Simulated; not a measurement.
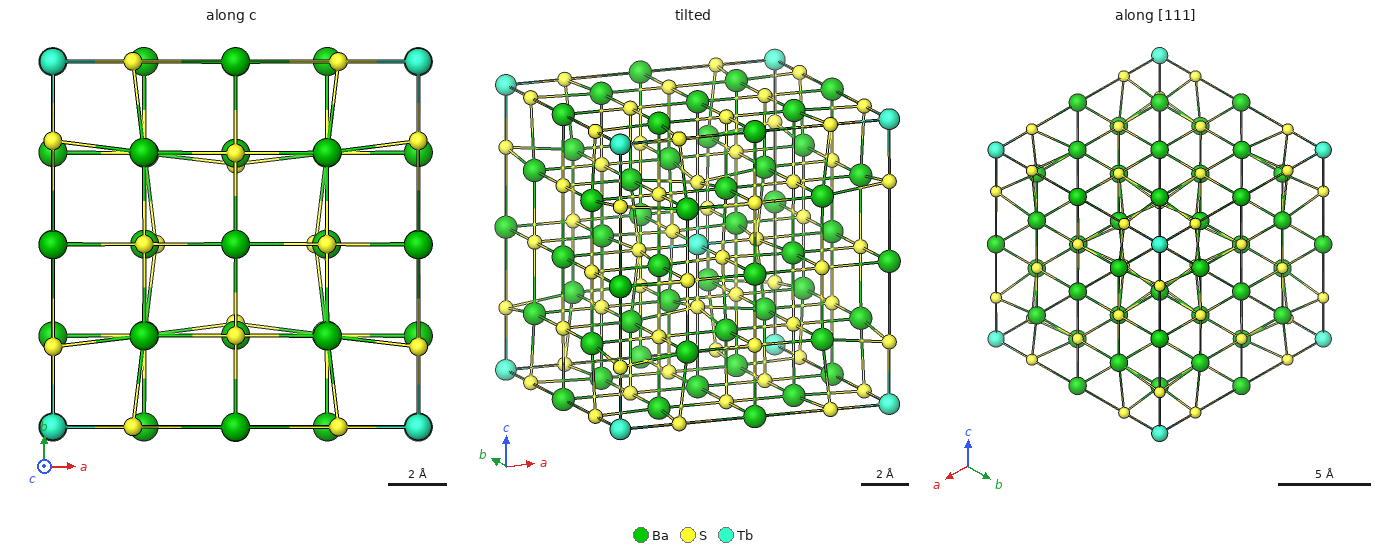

Ball-and-stick representation of a periodic structure, projected along the c axis, slightly off an axis and along [111]. Atoms at the boundary of the drawn cell (a repeat of the simulation cell) (the box) are drawn once for each face, edge or corner they touch.

Contacts drawn as bonds: Ba–S up to 3.99 Å, S–Tb up to 3.50 Å (cut-off distances).

The composition is Ba₁₅TbS₁₆.

What are the neighbours of Ba?

Each Ba has six S in a distorted octahedral arrangement at about 3.2 to 3.6 Å.

How many neighbours does Tb have, and of what kind?

Each Tb has six S in an octahedral arrangement at about 2.8 Å.

How far does the bonding extend?

With all bonds counted the structure is a three-dimensional framework. Leaving out the bonds to Ba, what remains is separate TbS6 groups.

Its origin is a structure listed in the Materials Project, repeated into a supercell with a point defect put in. The atoms were relaxed in a fixed cell with the program, DFT PBEsol, scalar-relativistic, plane waves, PAW.

Time and hardware: the PBEsol relaxation behind this (32 atoms in its input) needed 1.9 min on 8 threads of Intel Xeon 6975P-C (Granite Rapids), with a peak memory of 5.9 GiB. The host was shared with other jobs. The program was a development build.
